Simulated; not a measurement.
Consider Rb.

Space group Fddd. This isn't the usual form at ambient conditions. The cell comes from a database of computed structures, not from a measurement.

```
CELL_PARAMETERS angstrom
4.90232 0.00000 0.00000
0.00000 17.70878 0.00000
0.00000 0.00000 17.72601
ATOMIC_POSITIONS crystal
Rb 0.00000 0.62998 0.50000
Rb 0.00000 0.12998 0.00000
Rb 0.50000 0.12998 0.50000
Rb 0.50000 0.62998 0.00000
Rb 0.25000 0.62002 0.75000
Rb 0.25000 0.12002 0.25000
Rb 0.75000 0.12002 0.75000
Rb 0.75000 0.62002 0.25000
Rb 0.00000 0.37002 0.50000
Rb 0.00000 0.87002 0.00000
Rb 0.50000 0.87002 0.50000
Rb 0.50000 0.37002 0.00000
Rb 0.25000 0.87998 0.75000
Rb 0.25000 0.37998 0.25000
Rb 0.75000 0.37998 0.75000
Rb 0.75000 0.87998 0.25000
```

All numbers below come from DFT PBE, scalar-relativistic, plane waves, PAW.

What makes up the frontier states of this crystal?

The calculation finds no gap at the Fermi level. The states at the Fermi level: Rb 5s (over 95 %) by Löwdin projection on a minimal orbital set.

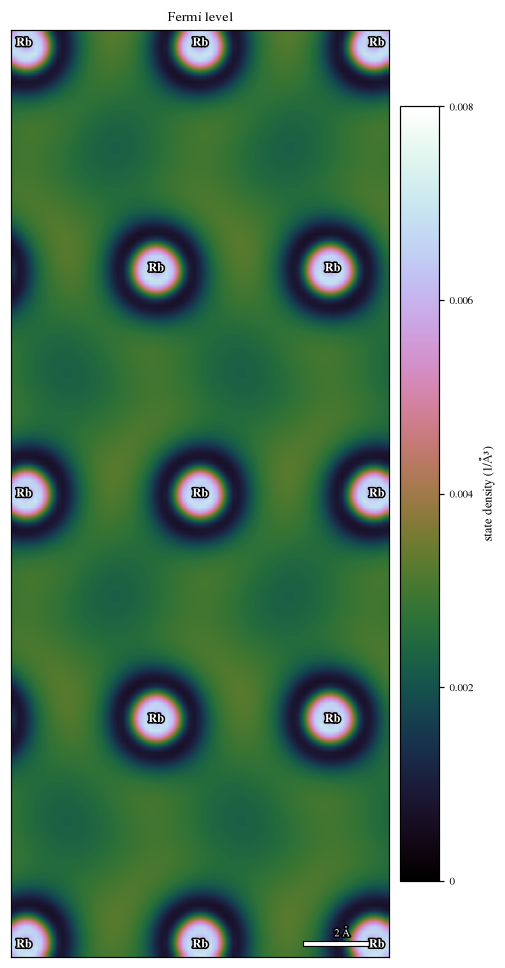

Computed densities of these states (window −0.25 to +0.25 eV about the Fermi level) on the (011) plane of the conventional cell.

Core electrons are frozen (PAW), so the fields are smoothed inside the atomic spheres.

The run took 92 s on 1 thread of Arm Neoverse N1 (shared host), peak memory 0.87 GiB.
